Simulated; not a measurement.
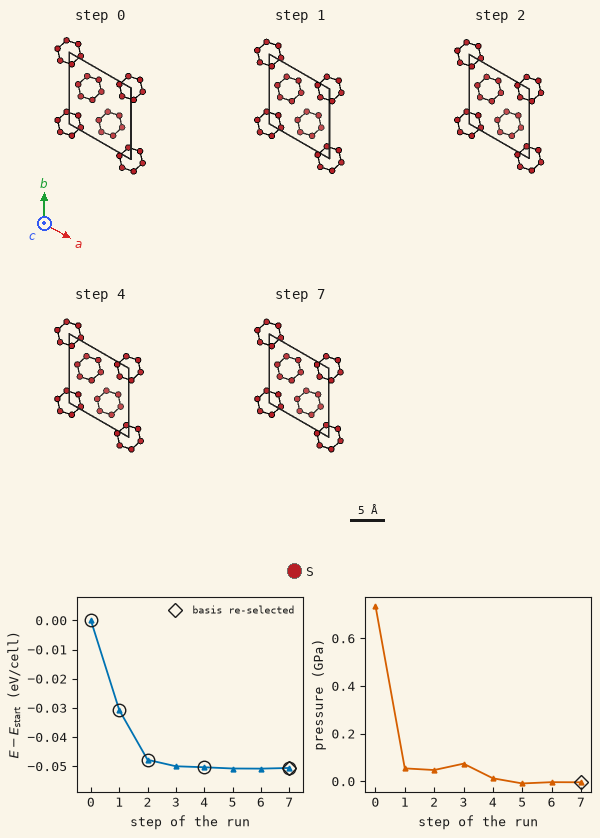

Frames of a relaxation of a crystal of S (set up in R-3), marked on the history of the run. A ball-and-stick model of the conventional cell (3 times the calculation's cell), seen along the c axis. Lengths and directions refer to the drawn axes.

Theory: DFT PBEsol, scalar-relativistic, plane waves, PAW. Settings: plane-wave cutoff 420 eV; k-point mesh 6 × 6 × 6; occupations gaussian; smearing width 0.02 eV; no spin polarisation; cell and atoms relaxed; force threshold 0.005 eV/Å; at most 80 steps.

### Describe the path.

The largest moves relative to the cell, 0.092 Å, are those of S atoms. Cell: a = b 10.818 → 10.419 Å (−3.7 %), c 4.280 → 4.377 Å (+2.3 %). Volume −5.1 %. Some distances before and after: S–S 2.057 → 2.075 Å. The space group stays R-3 (No. 148). The energy falls by 50.6 meV per cell of the calculation in 6 accepted moves (7 points after the start). The largest force component goes from 0.29 to 0.0014 eV/Å. Pressure: 0.74 GPa at the start and 0.00 GPa at the end. The SCF was repeated once at an unchanged geometry on a basis and grid sized afresh for the cell, which shifted the energy by 0.2 meV per cell of the calculation at most. Cost: 27 s on 2 threads of Arm Neoverse V2, on a shared host, peak memory 0.46 GiB. Energy changes below include the shifts from bases selected anew. From step 0 to 1: S atoms move most (0.09 Å), volume −5.0 %, energy −30.7 meV per cell of the calculation. From step 1 to 2: S atoms move most (0.02 Å), volume −0.7 %, energy −17.1 meV per cell of the calculation. From step 2 to 4: volume −0.4 %, energy −2.6 meV per cell of the calculation. From step 4 to 7: volume +0.9 %, energy −0.2 meV per cell of the calculation.

| step | E − E(0), meV/atom | largest force component, eV/Å | pressure, GPa | volume, Å³/atom | note |
| --- | --- | --- | --- | --- | --- |
| 0 | 0.00 | 0.2889 | 0.74 | 24.099 |  |
| 1 | -5.12 | 0.2455 | 0.05 | 22.904 |  |
| 2 | -7.96 | 0.0656 | 0.05 | 22.736 |  |
| 3 | -8.33 | 0.0065 | 0.07 | 22.571 |  |
| 4 | -8.39 | 0.0103 | 0.01 | 22.651 |  |
| 5 | -8.46 | 0.0059 | -0.01 | 22.813 |  |
| 6 | -8.46 | 0.0015 | 0.00 | 22.858 |  |
| 7 | -8.43 | 0.0014 | 0.00 | 22.858 | same geometry, new basis |
